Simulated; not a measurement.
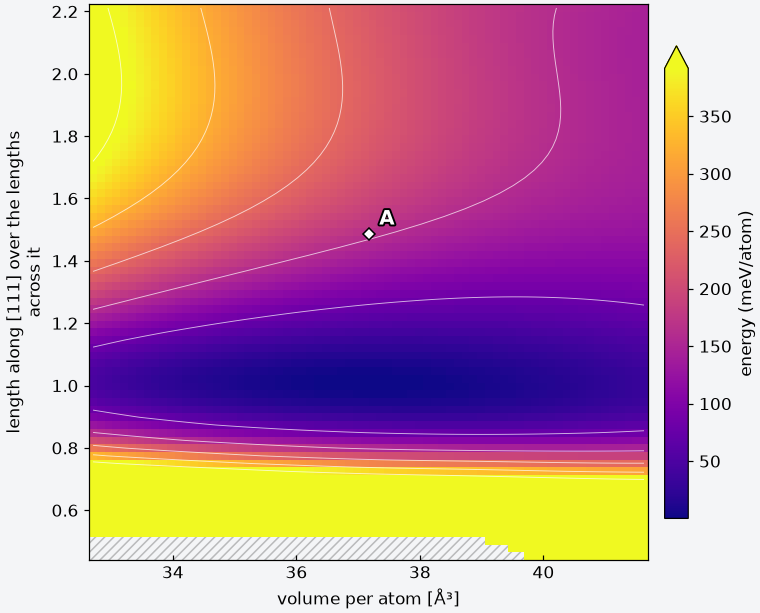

BaHg (Pm-3m, No. 221; 2 atoms in the cell). 
- The energy is mapped over volume and the cell's shape.
- First axis: volume per atom. Second axis: length along [111] over the lengths across it, relative to the cubic cell.
- Nothing is relaxed (symmetry fixes all fractional coordinates).
- The scan uses a 7 × 9 grid. At 5 points there is no value (left out of the scan, as a rule where atoms come close).
- Points are written as (first, second).
- Energies: meV/atom, counted from the lowest grid point.
- The calculation used DFT PBE, scalar-relativistic, plane waves, PAW. Settings: cutoff 420 eV, k-mesh 12×12×12, methfessel-paxton smearing 0.05 eV, no spin polarisation.

The picture shows a smooth colour map with a few white contour lines, one colour for all values above the top of the scale, hatched blanks where no value was computed, the point A. Between grid points the surface is interpolated.

Is A at rest? If not, where is it pushed?

Answer. A, at (37.17 Å³, 1.487), is not a stationary point. The computed force is 18 meV/atom for each Å³ towards larger values of volume per atom and 280 meV/atom for each unit towards smaller values of the second coordinate.

The run behind this (2 atoms in its input) needed 13 min of wall time on one thread of Arm Neoverse V2. Command: `dft run input.yaml --threads 1 --pin off --max-ram 2048MiB --backend cpu --events-out ev --progress --plain --runs-dir out`. The host was shared with other jobs. The program was a development build.
